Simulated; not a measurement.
CaPdF4: geometry relaxation (part 2 of 2)

The same run, continued: CaPdF4 (I4/mcm, 12 atoms in the cell); DFT, r2SCAN+rVV10, plane waves, PAW, no spin polarisation; cutoff 500 eV, 6×6×6 k-mesh, Fermi–Dirac smearing of 0.03 eV. The structure derives from a Materials Project entry. The geometry comes from this level: PBEsol.

Geometry of the input (Å; fractional positions):
```
-2.7672  2.7672  5.2159
2.7672  -2.7672  5.2159
2.7672  2.7672  -5.2159
Ca 0.7500  0.7500  0.0000
Ca 0.2500  0.2500  0.0000
Pd 0.0000  0.5000  0.5000
Pd 0.5000  0.0000  0.5000
F  0.9607  0.4607  0.1487
F  0.6880  0.1880  0.1487
F  0.0393  0.5393  0.8513
F  0.5393  0.6880  0.5000
F  0.3120  0.8120  0.8513
F  0.8120  0.9607  0.5000
F  0.4607  0.3120  0.5000
F  0.1880  0.0393  0.5000
```

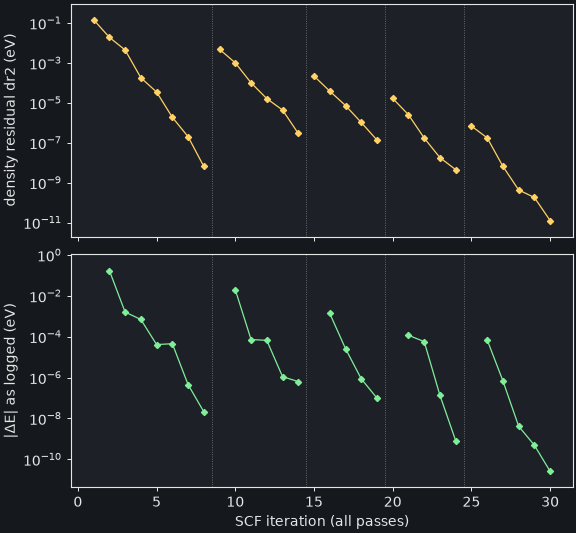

Convergence of the self-consistent field: density residual dr2 and size of the energy change against the SCF iteration. The dotted lines part the SCF passes of the relaxation: geometry steps, rejected trials and re-solves on a re-selected basis. The 5 passes take 5 to 8 iterations each, 30 in all.

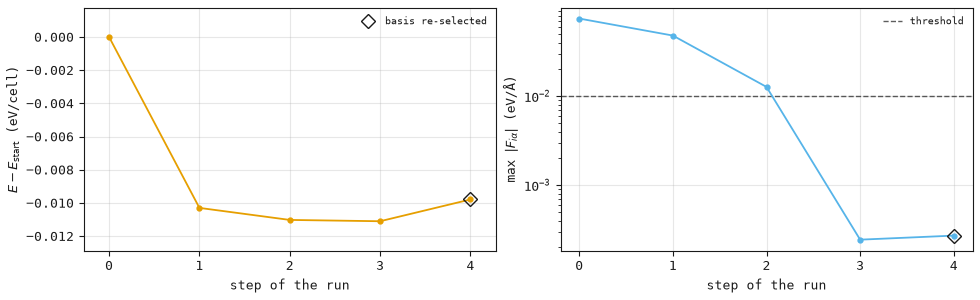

Progress of the relaxation, step by step (the first geometry is step 0 here and step 1 in the log).

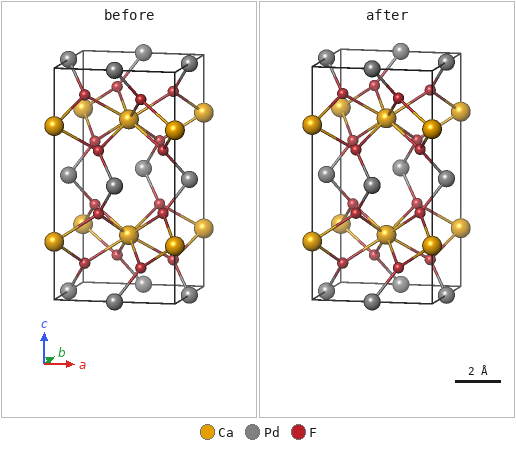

Before (left) and after (right) the relaxation, at one scale (ball-and-stick view of the cell 2 times as large as that of the calculation, set on its symmetry axes, seen slightly off an axis). After 3 geometry steps the energy has fallen by 11.1 meV per cell of the calculation. Largest force component: 0.075 eV/Å at the start, 0.00027 eV/Å at the end. The pressure goes from −0.17 to 0.00 GPa. The largest moves relative to the cell, 0.013 Å, are those of 8 atoms (F5, F6, F7, F8 and others). Ca and Pd stay in place. Cell: a = b 5.534 → 5.496 Å (−0.7 %), c 10.432 → 10.499 Å (+0.6 %). Volume −0.8 %. Among the contacts that change: Ca1–F10 2.361 → 2.350 Å, Pd3–F5 1.978 → 1.985 Å. The space group stays I4/mcm (No. 140). A last SCF at the same geometry on a re-selected plane-wave basis shifts the energy by +1.3 meV per cell of the calculation. (Atoms are counted from 1 in the order of the input.)

```
basis re-selected at this cell: Δ(F+E_penalty+E_count) = +1.312e-3 eV, ΔP = +0.005 GPa vs the last step (what re-selecting the basis moved, of the pressure what is left beyond the Pulay correction that the steps carried, after the strain that the cell walked since its last selection, with what the two solves' SCF thresholds leave and, on support functions, any second-order correction that the steps lacked; it is no measure of the basis error at this ecutwfc). This SCF's stress stands 9.64e-3 GPa from its target on what of the cell is left free (relax.cell.stress_tol is 5.00e-2 GPa) and its largest allowed force component is 2.71e-4 eV/Å (relax.f_tol is 1.00e-2 eV/Å): within both
SCF converged after 6 iterations
Free energy (F): -24095.918666 eV
Harris-Foulkes:  -24095.918666 eV  (|F-HF|=7.28e-12)
Internal energy: -24095.918666 eV  (E = F + TS)
E sigma→0 (E₀):  -24095.918666 eV
Fermi energy:    7.400074 eV
--- Per-component energies (eV) ---
  E_band       = -1243.885986
  E_kinetic    = 3243.243742
  E_local      = -11246.201911  (includes V_loc(G=0)·N_el)
  E_nonlocal   = 1148.148137
  E_hartree    = 4315.063106
  E_xc         = -1218.470967
  E_vxc        = -1773.994155  (∫ρ·V_xc dr)
  E_paw        = -10894.394507  (= ΣΔE_a)
  E_vpaw       = -1369.161877  (= ΣTr[D̂ρ^β])
  E_aug_tail   = 0.005378  (compensation charges beyond the density's cutoff)
  E_vtau       = 123.948333  (kinetic-family band-sum trace: ∫τ·v_τ [+ j·A + Jᵃ·Aᵃ] dr)
  E_ewald      = -9441.715009
  E_core_change = -1.596636  (= ΣΔE_core)
  E_smearing   = -0.000000  (= −TS)
  E_closure    = 0.000000  (closes the sum)
  Σ components = -24095.918666   (vs F -24095.918666, Δ=0.00e0)
--- Forces (eV/Å), atoms counted from 1 ---
  atom   1  Ca     0.00000000     0.00000000     0.00000000
  atom   2  Ca    -0.00000000     0.00000000     0.00000000
  atom   3  Pd     0.00000000    -0.00000000     0.00000000
  atom   4  Pd     0.00000000     0.00000000    -0.00000000
  atom   5  F      0.00027110     0.00027110     0.00009815
  atom   6  F      0.00027110     0.00027110    -0.00009815
  atom   7  F     -0.00027110    -0.00027110    -0.00009815
  atom   8  F      0.00027110    -0.00027110    -0.00009815
  atom   9  F     -0.00027110    -0.00027110     0.00009815
  atom  10  F      0.00027110    -0.00027110     0.00009815
  atom  11  F     -0.00027110     0.00027110     0.00009815
  atom  12  F     -0.00027110     0.00027110    -0.00009815
  max |Σ_I F_I| component: 1.52e-18 eV/Å
--- Stress (GPa, compression-positive) ---
        0.000290       0.000000       0.000000
        0.000000       0.000290       0.000000
       -0.000000      -0.000000       0.009641
  P = ⅓ Tr σ = 0.0034 GPa (0.034 kbar)
--- Relaxed structure (4 steps of the walk, 4 accepted, 1 SCFs on fresh bases) ---
  F+E_penalty+E_count = -24095.91866598 eV   max|allowed force component| = 2.711e-4 eV/Å   (the final SCF, on the basis selected at the relaxed cell)
  cell:  # Å, volume = 158.5425 Å³
    - [-2.747754319838833, 2.747754319838833, 5.249644142789609]
    - [2.747754319838833, -2.747754319838833, 5.249644142789609]
    - [2.747754319838833, 2.747754319838833, -5.249644142789609]
  atoms:
    - { symbol: Ca, position: [0.75, 0.75, -3.9435915797738205e-20] }
    - { symbol: Ca, position: [0.25, 0.25, -3.9435915797738373e-20] }
    - { symbol: Pd, position: [-1.3598959777678324e-20, 0.5, 0.5] }
    - { symbol: Pd, position: [0.5, 1.5735647704468605e-20, 0.5] }
    - { symbol: F, position: [0.9588201805371782, 0.45882018053717843, 0.14539410147255458] }
    - { symbol: F, position: [0.6865739209353765, 0.18657392093537634, 0.1453941014725546] }
    - { symbol: F, position: [0.041179819462821565, 0.5411798194628217, 0.8546058985274453] }
    - { symbol: F, position: [0.5411798194628217, 0.6865739209353763, 0.5] }
    - { symbol: F, position: [0.3134260790646237, 0.8134260790646236, 0.8546058985274453] }
    - { symbol: F, position: [0.8134260790646237, 0.9588201805371783, 0.5] }
    - { symbol: F, position: [0.4588201805371783, 0.3134260790646237, 0.5] }
    - { symbol: F, position: [0.18657392093537623, 0.04117981946282162, 0.5] }
```

**Trajectory as extended XYZ (Å, eV, eV/Å), 5 frames, from step=1 to step=5**
```
12
Lattice="-2.7672 2.7672 5.2159 2.7672 -2.7672 5.2159 2.7672 2.7672 -5.2159" Properties=species:S:1:pos:R:3:forces:R:3 step=1 energy=-24095.90888 pressure_GPa=-0.17
Ca    0.0000    0.0000    7.8239    0.0000   0.0000   0.0000
Ca    0.0000    0.0000    2.6080    0.0000   0.0000   0.0000
Pd    2.7672    0.0000    0.0000    0.0000   0.0000   0.0000
Pd    0.0000    2.7672    0.0000    0.0000   0.0000   0.0000
F    -0.9722    1.7950    6.6387   -0.0677  -0.0677   0.0746
F    -0.9722    1.7950    3.7932   -0.0677  -0.0677  -0.0746
F     3.7393    0.9722   -1.4227    0.0677   0.0677  -0.0746
F     1.7950    0.9722    3.7932   -0.0677   0.0677  -0.0746
F     3.7393    0.9722    1.4227    0.0677   0.0677   0.0746
F     1.7950    0.9722    6.6387   -0.0677   0.0677   0.0746
F     0.9722    1.7950    1.4227    0.0677  -0.0677   0.0746
F     0.9722    1.7950   -1.4227    0.0677  -0.0677  -0.0746
12
Lattice="-2.7497 2.7497 5.2418 2.7497 -2.7497 5.2418 2.7497 2.7497 -5.2418" Properties=species:S:1:pos:R:3:forces:R:3 step=2 energy=-24095.91917 pressure_GPa=0.18
Ca    0.0000    0.0000    7.8627    0.0000   0.0000   0.0000
Ca    0.0000    0.0000    2.6209    0.0000   0.0000   0.0000
Pd    2.7497    0.0000    0.0000    0.0000   0.0000   0.0000
Pd    0.0000    2.7497    0.0000    0.0000   0.0000   0.0000
F    -0.9742    1.7755    6.6667   -0.0231  -0.0231   0.0480
F    -0.9742    1.7755    3.8169   -0.0231  -0.0231  -0.0480
F     3.7238    0.9742   -1.4249    0.0231   0.0231  -0.0480
F     1.7755    0.9742    3.8169   -0.0231   0.0231  -0.0480
F     3.7238    0.9742    1.4249    0.0231   0.0231   0.0480
F     1.7755    0.9742    6.6667   -0.0231   0.0231   0.0480
F     0.9742    1.7755    1.4249    0.0231  -0.0231   0.0480
F     0.9742    1.7755   -1.4249    0.0231  -0.0231  -0.0480
12
Lattice="-2.7482 2.7482 5.2487 2.7482 -2.7482 5.2487 2.7482 2.7482 -5.2487" Properties=species:S:1:pos:R:3:forces:R:3 step=3 energy=-24095.91990 pressure_GPa=-0.05
Ca    0.0000    0.0000    7.8730    0.0000   0.0000   0.0000
Ca    0.0000    0.0000    2.6243    0.0000   0.0000   0.0000
Pd    2.7482    0.0000    0.0000    0.0000   0.0000   0.0000
Pd    0.0000    2.7482    0.0000    0.0000   0.0000   0.0000
F    -0.9745    1.7737    6.6786    0.0051   0.0051  -0.0127
F    -0.9745    1.7737    3.8188    0.0051   0.0051   0.0127
F     3.7227    0.9745   -1.4299   -0.0051  -0.0051   0.0127
F     1.7737    0.9745    3.8188    0.0051  -0.0051   0.0127
F     3.7227    0.9745    1.4299   -0.0051  -0.0051  -0.0127
F     1.7737    0.9745    6.6786    0.0051  -0.0051  -0.0127
F     0.9745    1.7737    1.4299   -0.0051   0.0051  -0.0127
F     0.9745    1.7737   -1.4299   -0.0051   0.0051   0.0127
12
Lattice="-2.7478 2.7478 5.2496 2.7478 -2.7478 5.2496 2.7478 2.7478 -5.2496" Properties=species:S:1:pos:R:3:forces:R:3 step=4 energy=-24095.91998 pressure_GPa=-0.00
Ca    0.0000    0.0000    7.8745    0.0000   0.0000   0.0000
Ca    0.0000    0.0000    2.6248    0.0000   0.0000   0.0000
Pd    2.7478    0.0000    0.0000    0.0000   0.0000   0.0000
Pd    0.0000    2.7478    0.0000    0.0000   0.0000   0.0000
F    -0.9744    1.7734    6.6788    0.0002   0.0002   0.0001
F    -0.9744    1.7734    3.8204    0.0002   0.0002  -0.0001
F     3.7221    0.9744   -1.4292   -0.0002  -0.0002  -0.0001
F     1.7734    0.9744    3.8204    0.0002  -0.0002  -0.0001
F     3.7221    0.9744    1.4292   -0.0002  -0.0002   0.0001
F     1.7734    0.9744    6.6788    0.0002  -0.0002   0.0001
F     0.9744    1.7734    1.4292   -0.0002   0.0002   0.0001
F     0.9744    1.7734   -1.4292   -0.0002   0.0002  -0.0001
12
Lattice="-2.7478 2.7478 5.2496 2.7478 -2.7478 5.2496 2.7478 2.7478 -5.2496" Properties=species:S:1:pos:R:3:forces:R:3 step=5 energy=-24095.91867 pressure_GPa=0.00
Ca    0.0000    0.0000    7.8745    0.0000   0.0000   0.0000
Ca    0.0000    0.0000    2.6248    0.0000   0.0000   0.0000
Pd    2.7478    0.0000    0.0000    0.0000   0.0000   0.0000
Pd    0.0000    2.7478    0.0000    0.0000   0.0000   0.0000
F    -0.9744    1.7734    6.6788    0.0003   0.0003   0.0001
F    -0.9744    1.7734    3.8204    0.0003   0.0003  -0.0001
F     3.7221    0.9744   -1.4292   -0.0003  -0.0003  -0.0001
F     1.7734    0.9744    3.8204    0.0003  -0.0003  -0.0001
F     3.7221    0.9744    1.4292   -0.0003  -0.0003   0.0001
F     1.7734    0.9744    6.6788    0.0003  -0.0003   0.0001
F     0.9744    1.7734    1.4292   -0.0003   0.0003   0.0001
F     0.9744    1.7734   -1.4292   -0.0003   0.0003  -0.0001
```

Timing: the r2SCAN+rVV10 relaxation behind this (12 atoms in its input) took 58 s of wall time on 4 threads of Arm Neoverse V1, with a peak memory of 1.4 GiB. Launch command: `dft run input.yaml --threads 4 --pin off --max-ram 4608MiB --backend cpu --events-out ev --progress --plain --runs-dir out`. The host was shared, and the program was a development build.
